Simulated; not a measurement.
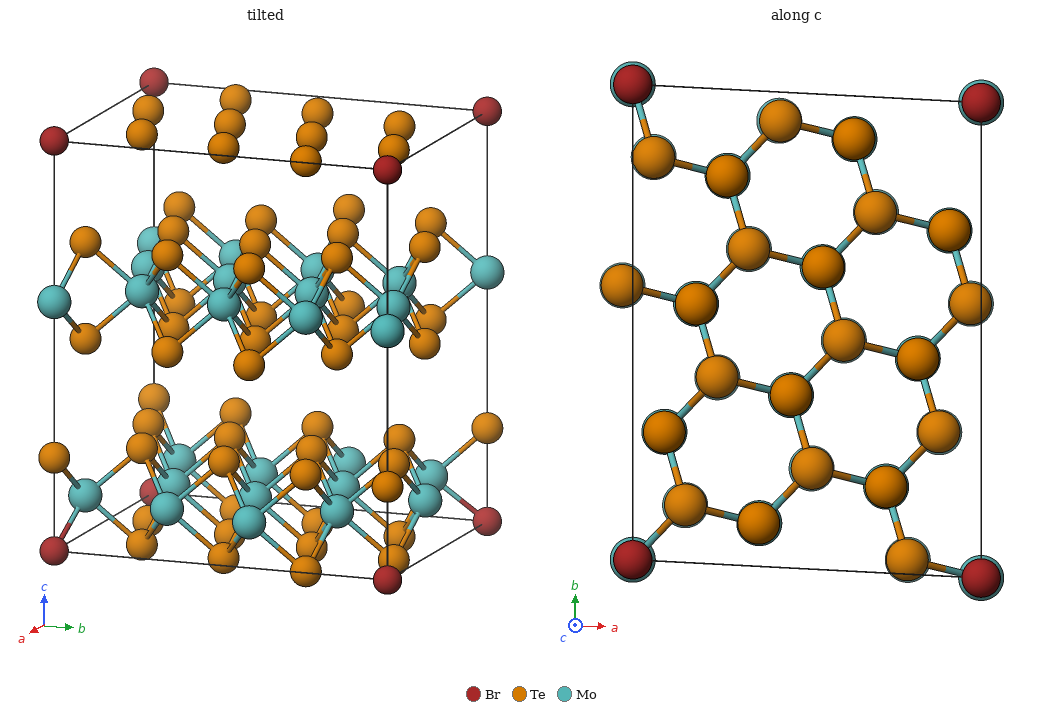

The structure above is drawn in ball-and-stick style and viewed slightly off an axis and along the c axis. Lines trace the edges of the simulation cell. Cell: a = 9.410 Å, b = 12.824 Å, c = 15.332 Å, α = 90.00°, β = 90.00°, γ = 93.00°.

Give a description of the structure.

- The material is Te43Mo22Br.
- The space group is P1: only translations remain.
- One cell contains 43 Te, 22 Mo, 1 Br, 66 atoms in all.
- The coordination shell of Br holds three Mo in a trigonal pyramidal arrangement at about 2.6 Å. Each Te atom is coordinated by three Mo in a trigonal pyramidal arrangement at about 2.7 Å.
- The contacts within bonding distance build Te21Mo11Br and Te2Mo layers parallel to (001).

Provenance: a structure listed in the Materials Project, repeated into a supercell with a point defect put in. The atoms were relaxed in a fixed cell with DFT PBE, scalar-relativistic, plane waves, PAW.

Time and hardware: the PBE relaxation behind this (66 atoms in its input) needed 33 min of wall time on 8 threads of Intel Xeon 6975P-C (Granite Rapids), with a peak memory of 12 GiB. The host was shared with other jobs. The program was a development build.
